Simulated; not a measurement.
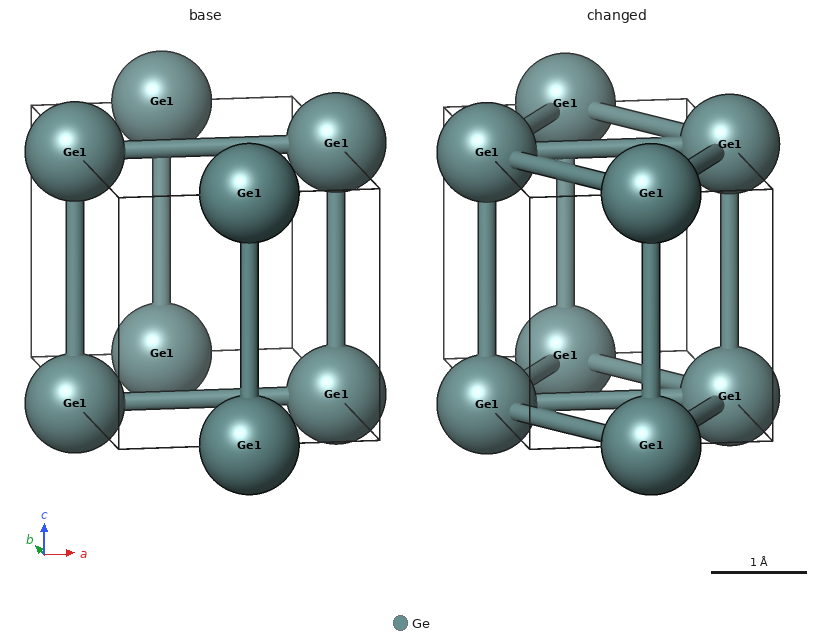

Left: a symmetric starting cell of Ge. Right: the same structure after one change, at the same scale. Style: ball-and-stick. Shown: the conventional cell (2 times the calculation's cell), slightly off an axis. Lengths and directions refer to the drawn axes.

Method: DFT PBEsol, scalar-relativistic, plane waves, PAW. Settings: plane-wave cutoff 420 eV; k-point mesh 16 × 16 × 16; occupations gaussian; smearing width 0.1 eV; no spin polarisation.

### What distinguishes the right structure from the left one?

The cell is strained by +0.1 % along c, −2.0 % along b, −7.0 % along a (volume −8.8 %), the atoms keeping their fractional coordinates. No relaxation follows. The starting cell wasn't computed here and needn't be at equilibrium, so the pressure needn't be due to the change alone.

### And its effect?

The pressure is 3.5 GPa (not all of it need come from the change, since the unchanged cell can be under pressure at this level too). The principal stresses (compression positive) are 11.7 GPa along a, 2.6 GPa along b, −3.7 GPa along c. All forces vanish by symmetry. Among the bonded contacts that change: Ge–Ge 2.794 → 2.599 Å, Ge–Ge 2.952 → 2.860 Å. The space group stays Cmmm (No. 65).

Time and hardware: the PBEsol single point behind this needed 5 s of wall time on one thread (processor not recorded). The command was `dft run input.yaml --threads 1 --pin off --max-ram 1331MiB --backend cpu --events-out ev --progress --plain --runs-dir out`. The program was a development build.
